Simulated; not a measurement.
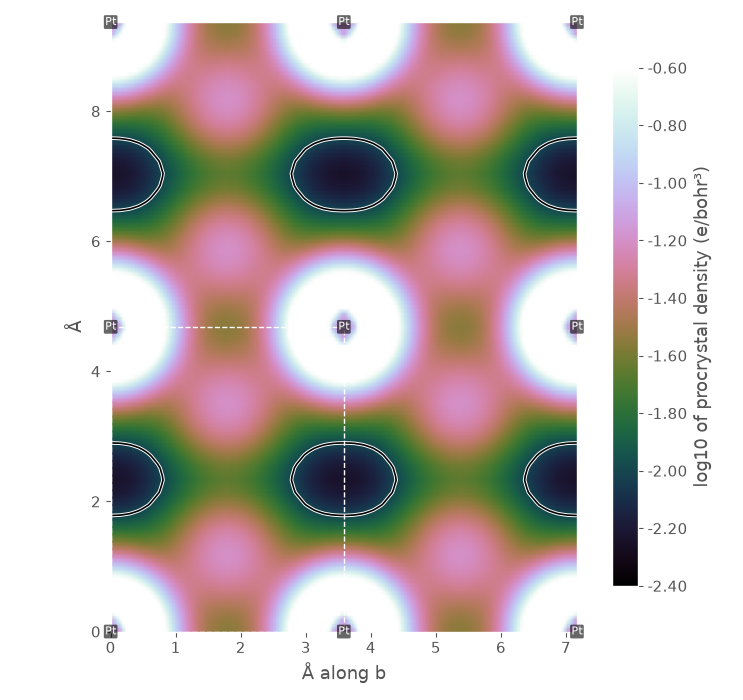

Procrystal electron density of PtS2 (P-3m1), computed on the section x = 0.000 (parallel to b and c; the dashed line is one cell). It is the sum of the densities of spherically averaged neutral Hartree-Fock atoms, not a self-consistent density. The black line is the 0.01 e/bohr³ contour that bounds the voids. From Rb on the atoms have core potentials, so only their outer electrons count. The usual level for crystal voids is 0.002 e/bohr³; this crystal has almost no region below it, so a higher level is used, which marks the interstitial space of lowest density.

Origin of the cell: the geometry relaxed with the program, DFT, PBE-D4, plane waves, PAW.

```cif
data_structure
_symmetry_space_group_name_H-M 'P 1'
_symmetry_Int_Tables_number 1
_cell_length_a 3.5840
_cell_length_b 3.5840
_cell_length_c 4.6848
_cell_angle_alpha 90.000
_cell_angle_beta 90.000
_cell_angle_gamma 120.000
_cell_volume 52.11
loop_
_atom_site_label
_atom_site_type_symbol
_atom_site_fract_x
_atom_site_fract_y
_atom_site_fract_z
_atom_site_occupancy
Pt1 Pt 0.00000 0.00000 0.00000 1
S1 S 0.66667 0.33333 0.74227 1
S2 S 0.33333 0.66667 0.25773 1
```

Question: What share of the cell is void by this measure?

Answer: The voids take about 4 % of the cell (2.1 Å³ of 52.1 Å³) and are bounded by about 11 Å² of surface per cell.

Question: What shape does the empty space take in three dimensions?

Answer: They are isolated pockets that do not connect across cells.

Question: How low does the density fall, and where?

Answer: To about 0.0057 e/bohr³ near 0.00, 0.00, 0.50 (fractional), 2.3 Å from the nearest nucleus.

Question: At what density do the voids first join through the crystal?

Answer: At about 0.011 e/bohr³, as a two-dimensional network in layers parallel to (001).

Cost: the PBE-D4 relaxation behind this (3 atoms in its input) took 9.7 s of wall time on 2 threads of AMD EPYC 7R13 (Zen 3), with a peak memory of 0.54 GiB. The command was `dft run input.yaml --threads 2 --pin off --max-ram 29491MiB --backend cpu --events-out ev --progress --plain --runs-dir out`. The host was shared with other jobs. The program was a development build.
